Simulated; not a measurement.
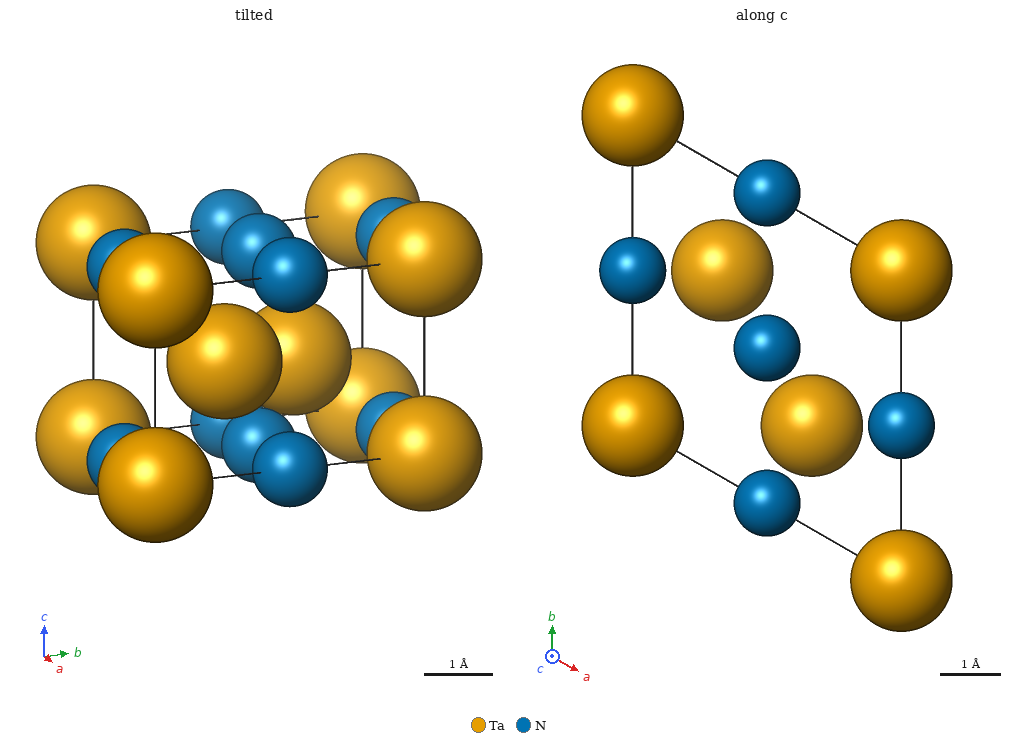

Drawn in the spheres-only manner and seen slightly off an axis and along the c axis. One simulation cell is framed, with atoms on its boundary repeated.

Input for the calculation:
```yaml
crystal:
  lattice:
    - [5.2050894145, 0.0, 0.0]
    - [-2.6025447072, 4.5077396619, 0.0]
    - [0.0, 0.0, 2.9035873904]
  atoms:
    - { symbol: Ta, position: [0.0, 0.0, 0.0] }
    - { symbol: Ta, position: [0.3333333333, 0.6666666667, 0.3837644766] }
    - { symbol: Ta, position: [0.6666666667, 0.3333333333, 0.5] }
    - { symbol: "N", position: [0.5, 0.0, 0.0] }
    - { symbol: "N", position: [0.5, 0.5, 0.0] }
    - { symbol: "N", position: [0.0, 0.5, 0.0] }
basis:
  ecutwfc: 420
kpoints:
  mp_grid: { grid: [12, 12, 16] }
hamiltonian:
  xc: pbesol
scf:
  occupations: { method: gaussian, width: 0.15 }
output:
  forces: true
  stress: true
  eigenvalues: true
```
Run as:
```sh
dft run input.yaml --threads 1 --pin off --max-ram 2560MiB --backend cpu --events-out ev --progress --plain --runs-dir out
```

Method: DFT PBEsol, scalar-relativistic, plane waves, PAW; a plane-wave cutoff of 420 eV, a 12×12×16 sampling of the Brillouin zone, Gaussian smearing of 0.15 eV, no spin polarisation.

Classify it as metallic or gapped, with the value.

Answer. A metal: bands cross the Fermi level.

What is the pressure at this volume?

Answer. The computed pressure is 12.9 GPa (compressed: it would expand). The stress isn't hydrostatic: its largest component is 16.0 GPa in size.

Origin of the cell: a structure as deposited in the Crystallography Open Database. The cell was then strained or its atoms displaced on purpose. It went into a calculation with the program.

At this level of theory the run's own cell isn't at rest (compressed, at 13 GPa and force components up to 7.8 eV/Å), so its distances can differ from those at equilibrium, the more so the softer the solid.

The PBEsol single point behind this (6 atoms in its input) took 39 s on one thread of Arm Neoverse V2, with a peak memory of 0.63 GiB. The host was shared with other jobs. The program was a development build.
